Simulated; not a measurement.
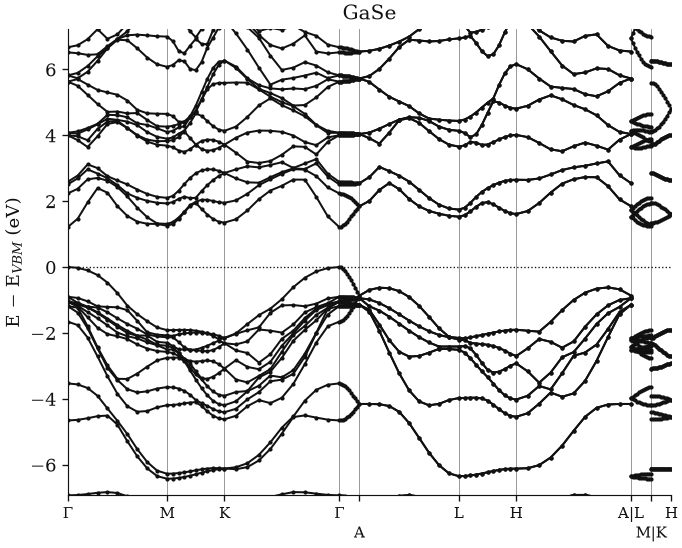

Band structure. Energies are counted from the top of the valence band.

What lattice type does the k path imply?

A hexagonal (primitive) lattice: the path Γ–M–K–Γ–A–L–H–A|L–M|K–H runs through the special points of its Brillouin zone.

Input of the run:

```yaml
crystal:
  lattice:
    - [3.742, 0.0, 0.0]
    - [-1.871, 3.240667061, 0.0]
    - [0.0, 0.0, 15.919]
  atoms:
    - { symbol: Se, position: [0.6666666667, 0.3333333333, 0.4] }
    - { symbol: Se, position: [0.3333333333, 0.6666666667, 0.9] }
    - { symbol: Se, position: [0.6666666667, 0.3333333333, 0.1] }
    - { symbol: Se, position: [0.3333333333, 0.6666666667, 0.6] }
    - { symbol: Ga, position: [0.6666666667, 0.3333333333, 0.823] }
    - { symbol: Ga, position: [0.3333333333, 0.6666666667, 0.323] }
    - { symbol: Ga, position: [0.6666666667, 0.3333333333, 0.677] }
    - { symbol: Ga, position: [0.3333333333, 0.6666666667, 0.177] }
hamiltonian:
  xc: pbe
  pseudopotentials: { kind: paw }
kpoints:
  mp_grid: { grid: [6, 6, 2] }
  band_path:
    path:
      - [[0.0, 0.0, 0.0], [0.5, 0.0, 0.0], [0.3333333333, 0.3333333333, 0.0], [0.0, 0.0, 0.0], [0.0, 0.0, 0.5], [0.5, 0.0, 0.5], [0.3333333333, 0.3333333333, 0.5], [0.0, 0.0, 0.5]]
      - [[0.5, 0.0, 0.5], [0.5, 0.0, 0.0]]
      - [[0.3333333333, 0.3333333333, 0.0], [0.3333333333, 0.3333333333, 0.5]]
    npoints: 10
scf:
  occupations: { method: fermi_dirac, width: 0.05 }
  n_extra_bands: 20
output:
  forces: true
  stress: true
  eigenvalues: true
  fatbands: false
  write_density: true
  write_potential: true
  elf: true
  volumetric_format: npy
```

System: GaSe, space group P6_3/mmc, 8 atoms in the cell.

Computed with an electronic-structure code: PBE, built-in PAW, no spin polarisation, no spin-orbit coupling, 6×6×2 k mesh, 420 eV cutoff.

Metal, semiconductor or insulator, and what is the gap?

The material is gapped. The gap along this path is 1.21 eV and direct: both edges lie at Γ. At M the lowest conduction band lies only 0.04 eV higher.

What are the direct gaps at Γ, K and L?

The direct gaps are 1.21 eV at Γ, 3.50 eV at K and 3.68 eV at L.

How much do the top valence band and the lowest conduction band disperse along the path?

The top valence band spans 2.2 eV and the lowest conduction band 1.5 eV.

How many bands meet at the valence-band top?

The top valence level at Γ is a single band, not degenerate (spin aside).

Spin-orbit coupling is left out, which matters for Se. LDA, GGA and most meta-GGA functionals understate gaps. The cell is at 3 GPa in this functional.

The PBE band structure behind this (8 atoms in its input) took 11 s of wall time on 4 threads of Arm Neoverse V2, with a peak memory of 1.1 GiB. The command was `dft run input.yaml --threads 4 --pin off --max-ram 11264MiB --backend cpu --events-out ev --progress --plain --runs-dir out`. The host was shared with other jobs. The program was a development build.
